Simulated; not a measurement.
**Run report: Zn₂₄O₂₄F (charge −1), geometry relaxation (part 3 of 3)**

The same run, continued: Zn₂₄O₂₄F (defect cell, 49 atoms in the cell, total charge −1); DFT PBE, scalar-relativistic, plane waves, PAW, no spin polarisation; cutoff 420 eV, 2×2×2 k-mesh, Gaussian smearing of 0.01 eV. The structure derives from a Materials Project entry. It belongs to a series of runs on one base structure; here: F interstitial, charge -1, atoms relaxed at the host's cell.

### Trajectory as extended XYZ, continued
```
49
Lattice="-3.2794 -5.6801 5.2932 6.5588 -0.0000 5.2932 -3.2794 5.6801 5.2932" Properties=species:S:1:pos:R:3:forces:R:3 step=2 energy=-94082.96301
Zn   -0.0143   -1.9137    7.9008   -0.0007  -0.0106   0.0142
Zn   -1.6502    0.9693    7.9008   -0.0089   0.0059   0.0142
Zn    1.6358   -4.7620    7.9174   -0.0080   0.0020   0.0323
Zn    3.2496   -1.8967    7.8876    0.0114   0.0054   0.0168
Zn   -3.2674   -1.8659    7.8876   -0.0010  -0.0126   0.0168
Zn    1.6202    0.9214    2.6650   -0.0063  -0.0015   0.0081
Zn    1.6645    0.9445    7.9008    0.0096   0.0047   0.0142
Zn   -4.9419    0.9644    7.9174    0.0057   0.0059   0.0323
Zn    0.0178    3.7626    7.8876   -0.0104   0.0072   0.0168
Zn   -1.6081    0.9424    2.6650    0.0044  -0.0047   0.0081
Zn    3.3061    3.7977    7.9174    0.0023  -0.0079   0.0323
Zn   -0.0121   -1.8639    2.6650    0.0018   0.0062   0.0081
Zn   -1.6006   -0.9145    5.2545    0.0157   0.0069   0.0012
Zn   -3.3670    1.9618    5.3241    0.0038   0.0109   0.0154
Zn   -0.0155   -3.8968    5.3241   -0.0113  -0.0021   0.0154
Zn    1.5923   -0.9289    5.2545   -0.0139   0.0101   0.0012
Zn    1.6721   -0.9140   10.5426    0.0065  -0.0001   0.0146
Zn   -3.2416   -3.7563    5.2454    0.0068  -0.0044   0.0236
Zn    0.0083    1.8434    5.2545   -0.0019  -0.0171   0.0012
Zn   -0.0445    1.9051   10.5426   -0.0031   0.0057   0.0146
Zn   -1.6323    4.6855    5.2454   -0.0072  -0.0037   0.0236
Zn    3.3825    1.9350    5.3241    0.0075  -0.0087   0.0154
Zn   -1.6276   -0.9911   10.5426   -0.0034  -0.0056   0.0146
Zn    4.8739   -0.9292    5.2454    0.0004   0.0080   0.0236
O     0.0437   -1.8772    9.9213   -0.0021   0.0150  -0.0239
O    -1.6476    0.9007    9.9213    0.0140  -0.0057  -0.0239
O     1.6863   -4.7191    9.9096    0.0026  -0.0021  -0.0330
O     3.3023   -1.8596    9.8938   -0.0163   0.0025  -0.0146
O    -3.2616   -1.9300    9.8938    0.0103   0.0129  -0.0146
O     1.7781    1.0152    4.7762   -0.0032  -0.0011  -0.0142
O     1.6038    0.9765    9.9213   -0.0119  -0.0093  -0.0239
O    -4.9300    0.8991    9.9096   -0.0031  -0.0012  -0.0330
O    -0.0407    3.7896    9.8938    0.0060  -0.0154  -0.0146
O    -1.7682    1.0322    4.7762    0.0025  -0.0022  -0.0142
O     3.2437    3.8199    9.9096    0.0005   0.0033  -0.0330
O    -0.0098   -2.0475    4.7762    0.0007   0.0033  -0.0142
O    -1.6264   -0.9206    7.2834    0.0046   0.0056  -0.0025
O    -3.3101    1.9297    7.3329    0.0026  -0.0134   0.0006
O    -0.0161   -3.8315    7.3329    0.0103   0.0090   0.0006
O     1.6104   -0.9482    7.2834   -0.0072   0.0012  -0.0025
O     1.6438   -0.9158   12.5540   -0.0022   0.0016  -0.0274
O    -3.2662   -3.6930    7.2025    0.0001   0.0006  -0.0118
O     0.0160    1.8688    7.2834    0.0025  -0.0068  -0.0025
O    -0.0288    1.8815   12.5540   -0.0003  -0.0027  -0.0274
O    -1.5651    4.6751    7.2025    0.0005  -0.0004  -0.0118
O     3.3262    1.9018    7.3329   -0.0129   0.0044   0.0006
O    -1.6150   -0.9657   12.5540    0.0025   0.0011  -0.0274
O     4.8313   -0.9821    7.2025   -0.0006  -0.0002  -0.0118
F     0.0000    0.0000    3.5006    0.0000   0.0000   0.0014
49
Lattice="-3.2794 -5.6801 5.2932 6.5588 -0.0000 5.2932 -3.2794 5.6801 5.2932" Properties=species:S:1:pos:R:3:forces:R:3 step=3 energy=-94082.96381
Zn   -0.0146   -1.9143    7.9015    0.0010   0.0010   0.0065
Zn   -1.6506    0.9698    7.9015    0.0004  -0.0014   0.0065
Zn    1.6360   -4.7626    7.9194    0.0009   0.0000   0.0034
Zn    3.2501   -1.8967    7.8889   -0.0031  -0.0019   0.0049
Zn   -3.2676   -1.8663    7.8889   -0.0001   0.0036   0.0049
Zn    1.6202    0.9216    2.6658    0.0041   0.0029   0.0033
Zn    1.6652    0.9445    7.9015   -0.0014   0.0004   0.0065
Zn   -4.9425    0.9644    7.9194   -0.0004  -0.0008   0.0034
Zn    0.0175    3.7630    7.8889    0.0031  -0.0017   0.0049
Zn   -1.6083    0.9423    2.6658   -0.0045   0.0021   0.0033
Zn    3.3065    3.7981    7.9194   -0.0005   0.0008   0.0034
Zn   -0.0119   -1.8640    2.6658    0.0005  -0.0050   0.0033
Zn   -1.5986   -0.9138    5.2541   -0.0024  -0.0006   0.0067
Zn   -3.3679    1.9632    5.3254   -0.0014  -0.0028   0.0055
Zn   -0.0162   -3.8983    5.3254    0.0031   0.0002   0.0055
Zn    1.5907   -0.9276    5.2541    0.0017  -0.0018   0.0067
Zn    1.6728   -0.9134   10.5426   -0.0005   0.0013   0.0065
Zn   -3.2397   -3.7564    5.2476    0.0007   0.0019   0.0035
Zn    0.0080    1.8413    5.2541    0.0007   0.0024   0.0067
Zn   -0.0454    1.9053   10.5426   -0.0009  -0.0010   0.0065
Zn   -1.6333    4.6839    5.2476    0.0013  -0.0015   0.0035
Zn    3.3841    1.9351    5.3254   -0.0017   0.0026   0.0055
Zn   -1.6274   -0.9920   10.5426    0.0013  -0.0002   0.0065
Zn    4.8730   -0.9274    5.2476   -0.0019  -0.0004   0.0035
O     0.0443   -1.8762    9.9192   -0.0012  -0.0039  -0.0037
O    -1.6469    0.8998    9.9192   -0.0028   0.0030  -0.0037
O     1.6879   -4.7184    9.9079   -0.0016  -0.0018  -0.0024
O     3.3019   -1.8596    9.8933    0.0013  -0.0019  -0.0054
O    -3.2614   -1.9297    9.8933   -0.0023  -0.0002  -0.0054
O     1.7789    1.0158    4.7744    0.0045   0.0014  -0.0051
O     1.6027    0.9764    9.9192    0.0040   0.0009  -0.0037
O    -4.9302    0.8975    9.9079   -0.0008   0.0023  -0.0024
O    -0.0405    3.7893    9.8933    0.0010   0.0021  -0.0054
O    -1.7692    1.0326    4.7744   -0.0034   0.0032  -0.0051
O     3.2424    3.8210    9.9079    0.0024  -0.0004  -0.0024
O    -0.0097   -2.0485    4.7744   -0.0010  -0.0046  -0.0051
O    -1.6262   -0.9201    7.2830   -0.0006  -0.0018  -0.0082
O    -3.3104    1.9286    7.3337   -0.0003   0.0023  -0.0093
O    -0.0150   -3.8312    7.3337   -0.0018  -0.0014  -0.0093
O     1.6099   -0.9482    7.2830    0.0019   0.0004  -0.0082
O     1.6437   -0.9155   12.5516   -0.0004  -0.0013  -0.0036
O    -3.2661   -3.6930    7.2027    0.0004  -0.0042  -0.0041
O     0.0163    1.8683    7.2830   -0.0013   0.0014  -0.0082
O    -0.0290    1.8813   12.5516    0.0013   0.0003  -0.0036
O    -1.5652    4.6751    7.2027   -0.0038   0.0018  -0.0041
O     3.3254    1.9026    7.3337    0.0021  -0.0009  -0.0093
O    -1.6147   -0.9658   12.5516   -0.0009   0.0010  -0.0036
O     4.8313   -0.9821    7.2027    0.0034   0.0024  -0.0041
F     0.0000    0.0000    3.5007    0.0000   0.0000   0.0048
```

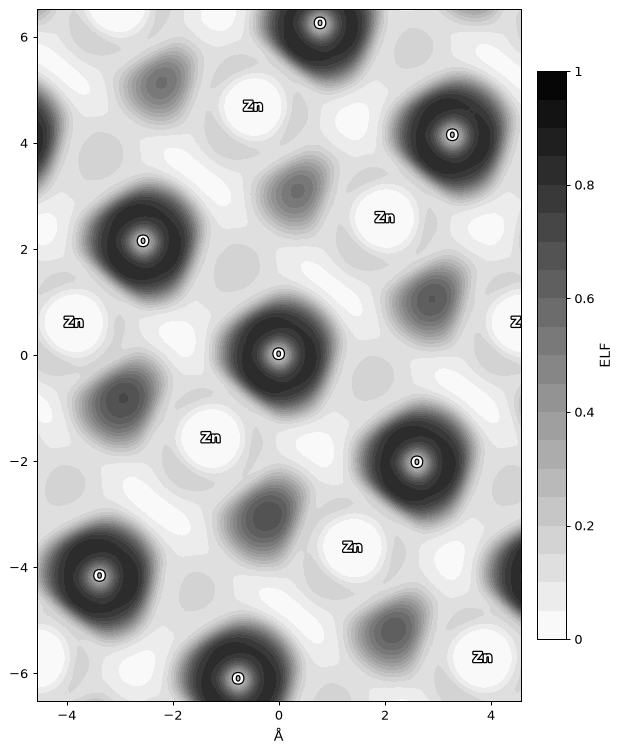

Electron localisation function on the (11̄0) plane of the calculation cell. Atoms in the plane: Zn and O. Zn–O (2.01 Å): the ELF is about 0.25 at the midpoint. Zn–O (2.03 Å): the ELF is about 0.25 at the midpoint. The fields are those of the smooth PAW valence density.

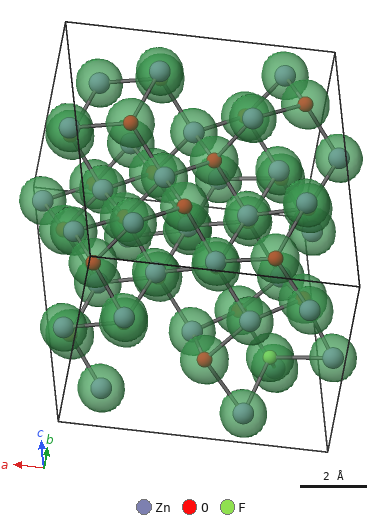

Isosurface of the valence charge density (pseudo) at 1 e/Å³ (green), seen at an oblique angle. Sticks mark near contacts. The outline is the calculation cell. At this value the density breaks into separate islands; it holds about 70 % of the electrons treated as valence. It is pinched off along the Zn–O (1.93 Å), Zn–F (2.04 Å), Zn–O (1.98 Å) and Zn–O (2.03 Å) contacts. On the grid the lowest density along these lines, outside the cores, is 0.66 e/Å³ (Zn–O, 1.93 Å), 0.44 e/Å³ (Zn–F, 2.04 Å), 0.58 e/Å³ (Zn–O, 1.98 Å) and 0.52 e/Å³ (Zn–O, 2.03 Å).

This output came from the following input.

### Input
```yaml
crystal:
  lattice:
    - [-3.2793907795, -5.6800714478, 5.2932331742]
    - [6.5587815588, -1.0e-10, 5.2932331742]
    - [-3.2793907794, 5.6800714478, 5.2932331742]
  atoms:
    - { symbol: Zn, position: [0.6666841902, 0.4961152549, 0.3298230577] }
    - { symbol: Zn, position: [0.4961152549, 0.3298230577, 0.6666841902] }
    - { symbol: Zn, position: [0.8345510782, 0.6647629808, -0.0037348931] }
    - { symbol: Zn, position: [0.4985244118, 0.8269095813, 0.1645730484] }
    - { symbol: Zn, position: [0.8269095813, 0.1645730484, 0.4985244118] }
    - { symbol: Zn, position: [0.004414159, 0.3324880818, 0.1665987151] }
    - { symbol: Zn, position: [0.3298230577, 0.6666841902, 0.4961152549] }
    - { symbol: Zn, position: [0.6647629808, -0.0037348931, 0.8345510782] }
    - { symbol: Zn, position: [0.1645730484, 0.4985244118, 0.8269095813] }
    - { symbol: Zn, position: [0.1665987151, 0.004414159, 0.3324880818] }
    - { symbol: Zn, position: [-0.0037348931, 0.8345510782, 0.6647629808] }
    - { symbol: Zn, position: [0.3324880818, 0.1665987151, 0.004414159] }
    - { symbol: Zn, position: [0.4928944011, 0.1680870871, 0.3318034412] }
    - { symbol: Zn, position: [0.3337047029, -0.0069091096, 0.6788971579] }
    - { symbol: Zn, position: [0.6788971579, 0.3337047029, -0.0069091096] }
    - { symbol: Zn, position: [0.3318034412, 0.4928944011, 0.1680870871] }
    - { symbol: Zn, position: [0.6594652163, 0.8338272165, 0.4984814687] }
    - { symbol: Zn, position: [0.8256818393, 0.0006031879, 0.1644239626] }
    - { symbol: Zn, position: [0.1680870871, 0.3318034412, 0.4928944011] }
    - { symbol: Zn, position: [0.4984814687, 0.6594652163, 0.8338272165] }
    - { symbol: Zn, position: [0.0006031879, 0.1644239626, 0.8256818393] }
    - { symbol: Zn, position: [-0.0069091096, 0.6788971579, 0.3337047029] }
    - { symbol: Zn, position: [0.8338272165, 0.4984814687, 0.6594652163] }
    - { symbol: Zn, position: [0.1644239626, 0.8256818393, 0.0006031879] }
    - { symbol: O, position: [0.7879670517, 0.6292307004, 0.4573373142] }
    - { symbol: O, position: [0.6292307004, 0.4573373142, 0.7879670517] }
    - { symbol: O, position: [0.9539140282, 0.7953418131, 0.1229942604] }
    - { symbol: O, position: [0.6189142239, 0.9586629359, 0.2915066141] }
    - { symbol: O, position: [0.9586629359, 0.2915066141, 0.6189142239] }
    - { symbol: O, position: [0.1212399569, 0.481459636, 0.2997958051] }
    - { symbol: O, position: [0.4573373142, 0.7879670517, 0.6292307004] }
    - { symbol: O, position: [0.7953418131, 0.1229942604, 0.9539140282] }
    - { symbol: O, position: [0.2915066141, 0.6189142239, 0.9586629359] }
    - { symbol: O, position: [0.2997958051, 0.1212399569, 0.481459636] }
    - { symbol: O, position: [0.1229942604, 0.9539140282, 0.7953418131] }
    - { symbol: O, position: [0.481459636, 0.2997958051, 0.1212399569] }
    - { symbol: O, position: [0.6223779669, 0.2933587364, 0.4602445063] }
    - { symbol: O, position: [0.4599719629, 0.1253263611, 0.7998744524] }
    - { symbol: O, position: [0.7998744524, 0.4599719629, 0.1253263611] }
    - { symbol: O, position: [0.4602445063, 0.6223779669, 0.2933587364] }
    - { symbol: O, position: [0.7877466743, 0.9577159128, 0.6264703733] }
    - { symbol: O, position: [0.9445792191, 0.1215255845, 0.2944749814] }
    - { symbol: O, position: [0.2933587364, 0.4602445063, 0.6223779669] }
    - { symbol: O, position: [0.6264703733, 0.7877466743, 0.9577159128] }
    - { symbol: O, position: [0.1215255845, 0.2944749814, 0.9445792191] }
    - { symbol: O, position: [0.1253263611, 0.7998744524, 0.4599719629] }
    - { symbol: O, position: [0.9577159128, 0.6264703733, 0.7877466743] }
    - { symbol: O, position: [0.2944749814, 0.9445792191, 0.1215255845] }
    - { symbol: F, position: [0.2205564684, 0.2205564684, 0.2205564684] }
  host:
    lattice:
      - [3.2793907794, 0.0, 0.0]
      - [-1.6396953897, 2.8400357239, 0.0]
      - [0.0, 0.0, 5.2932331742]
    atoms:
      - { symbol: Zn, position: [0.6666666667, 0.3333333333, 0.5006044116] }
      - { symbol: Zn, position: [0.3333333333, 0.6666666667, 0.0006044116] }
      - { symbol: O, position: [0.6666666667, 0.3333333333, 0.8797055884] }
      - { symbol: O, position: [0.3333333333, 0.6666666667, 0.3797055884] }
total_charge: -1
basis:
  ecutwfc: 420
  xc_grid: 2
kpoints:
  mp_grid: { grid: [2, 2, 2], shift: [0.5, 0.5, 0.5] }
hamiltonian:
  xc: pbe
scf:
  occupations: { method: gaussian, width: 0.01 }
output:
  forces: true
  stress: false
  eigenvalues: true
  charged_corrections:
    defect_position: [0.15277778, 0.15277778, 0.15277778]
    epsilon: [[10.5528, 0.0, 0.0], [0.0, 10.5528, 0.0], [0.0, 0.0, 11.5878]]
  write_density: true
  write_potential: true
  elf: true
  volumetric_format: npy
relax:
  adjacent_minimum: "off"
  f_tol: 0.025
  max_steps: 45
```

Launch command:
```bash
dft run input.yaml --threads 4 --pin off --max-ram 10240MiB --backend cpu --events-out ev --progress --plain --runs-dir out
```

### Key numbers

```csv
quantity,value
outcome,converged
electrons treated,440
free energy,−94082.9638 eV
Fermi energy,7.788 eV
gap on the k-point mesh,2.03 eV
final volume,591.59 Å³
largest force (length of the vector) at the end,0.010 eV/Å
hardware,"4 threads of AMD EPYC (Zen 5), 16 GiB of memory available, shared host"
wall time,21 s (CPU time 81 s)
peak memory,1.9 GiB
```

### Notes

The cell is charged and computed with a neutralising background, so its energy and pressure depend on the cell and aren't those of a real crystal.
